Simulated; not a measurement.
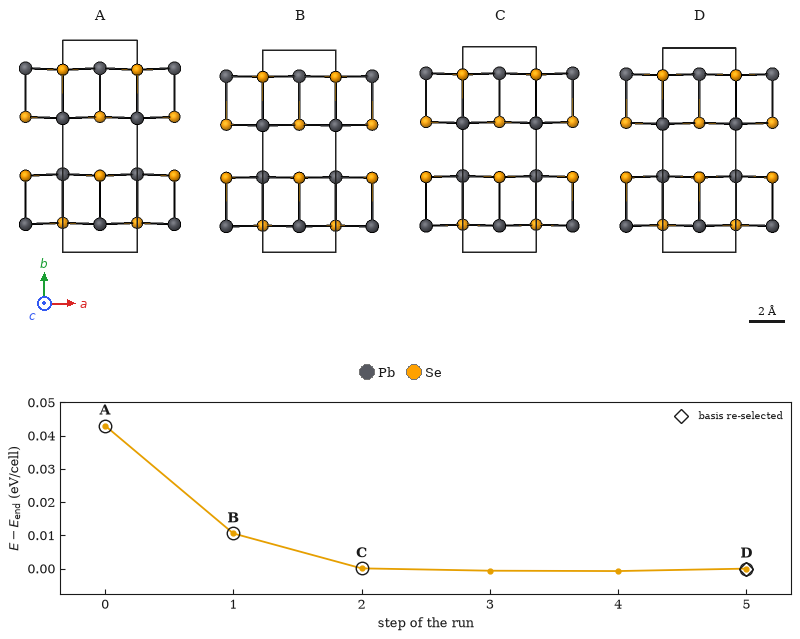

Frames of a relaxation of crystalline PbSe (built on the database structure type), marked on the history of the run. A ball-and-stick model of the conventional cell (2 times the calculation's cell), seen along the c axis. Lengths and directions refer to the drawn axes.

The calculation used an electronic-structure code, DFT, PBEsol, plane waves, PAW. Set-up: plane-wave cutoff 420 eV; k-point mesh 6 × 6 × 6; occupations fermi dirac; smearing width 0.03 eV; no spin polarisation; cell and atoms relaxed; force threshold 0.01 eV/Å; at most 120 steps.

Describe the path.

Answer. Over 4 accepted moves (5 points after the start) the energy falls by 43.0 meV per cell of the calculation. Largest force component: 0.048 eV/Å at the start, 0.001 eV/Å at the end. Pressure: −1.75 GPa at the start and 0.00 GPa at the end. The SCF was repeated once at an unchanged geometry on a basis and grid sized afresh for the cell, which shifted the energy by 0.7 meV per cell of the calculation at most. The largest moves relative to the cell, 0.061 Å, are those of Se atoms. Largest moves by element: Se 0.061 Å, Pb 0.045 Å. The volume changes by −6.0 %, with a 4.310 → 4.234 Å (−1.7 %), b 12.268 → 11.825 Å (−3.6 %), c 4.450 → 4.417 Å (−0.8 %). Some distances before and after: Pb–Se 3.099 → 3.060 Å, Pb–Se 2.816 → 2.821 Å. The space group stays Cmcm (No. 63). Cost: 40 s on 2 threads of Arm Neoverse V1, on a shared host, peak memory 0.5 GiB. Energy changes below include the shifts from bases selected anew. From step 0 to 1: Se atoms move most (0.09 Å), volume −8.4 %, energy −32.5 meV per cell of the calculation. From step 1 to 2: Se atoms move most (0.03 Å), volume +3.3 %, energy −10.5 meV per cell of the calculation. From step 2 to 5: volume −0.7 %, energy −0.1 meV per cell of the calculation.
